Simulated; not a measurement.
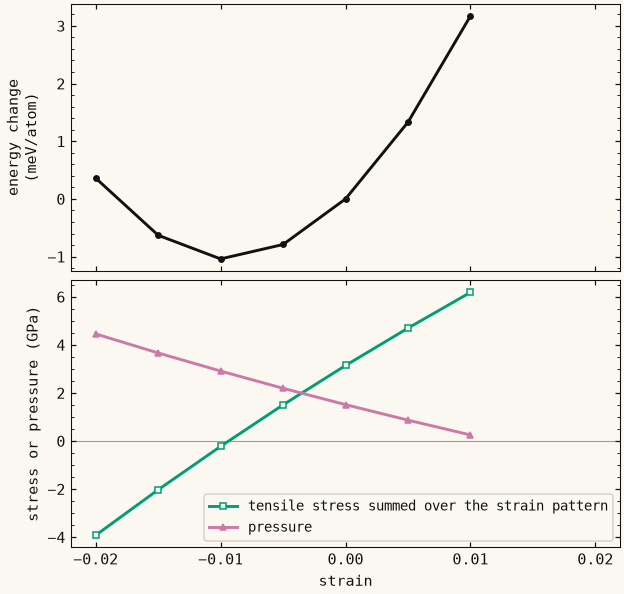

The plot gives the computed energy change, tensile stress summed over the strain pattern and pressure against strain for CaH₂O₂, space group P-3m1 (No. 164).

Starting cell:
```
CELL_PARAMETERS angstrom
3.58900 0.00000 0.00000
-1.79450 3.10817 0.00000
0.00000 0.00000 4.91100
ATOMIC_POSITIONS crystal
Ca 0.00000 0.00000 0.00000
H 0.33333 0.66667 0.57440
H 0.66667 0.33333 0.42560
O 0.33333 0.66667 0.76630
O 0.66667 0.33333 0.23370
```

Computed with an electronic-structure code: homogeneous strain of a crystal along one Voigt pattern with engineering shear, fractional coordinates fixed, by plane-wave density functional theory with PAW datasets, free energies less that of the undisturbed cell, pressure positive in compression; scalar-relativistic. Level: PBEsol, no spin polarisation.

```
       setting                                                          value
   wave cutoff                                                         420 eV
        k mesh                                                          9×9×6
   occupations                                                       Gaussian
smearing width                                                        0.05 eV
       k shift                                         (0, 0, 0) (mesh steps)
         start                                                       as given
strain pattern  (1, 1, 0, 0, 0, 0) (xx yy zz yz xz xy with engineering shear)
```

The points at strain 0.0150, 0.0175 and 0.0200 are left out of the plot. What values does the calculation give there?

```tsv
strain	energy change (meV/atom)	tensile stress summed over the strain pattern (GPa)	pressure (GPa)
0.0150	5.59	7.6	-0.334
0.0175	6.99	8.3	-0.615
0.0200	8.46	8.9	-0.888
```

Keep in mind: odd k mesh can miss points on the zone edge; reference crystal is not relaxed.

Time and hardware: 10 of the runs behind this (PBEsol single point; inputs of 5 atoms) took 3.7 to 4.8 s of wall time each (median 4 s), on one thread (processor not recorded). The program was a development build.
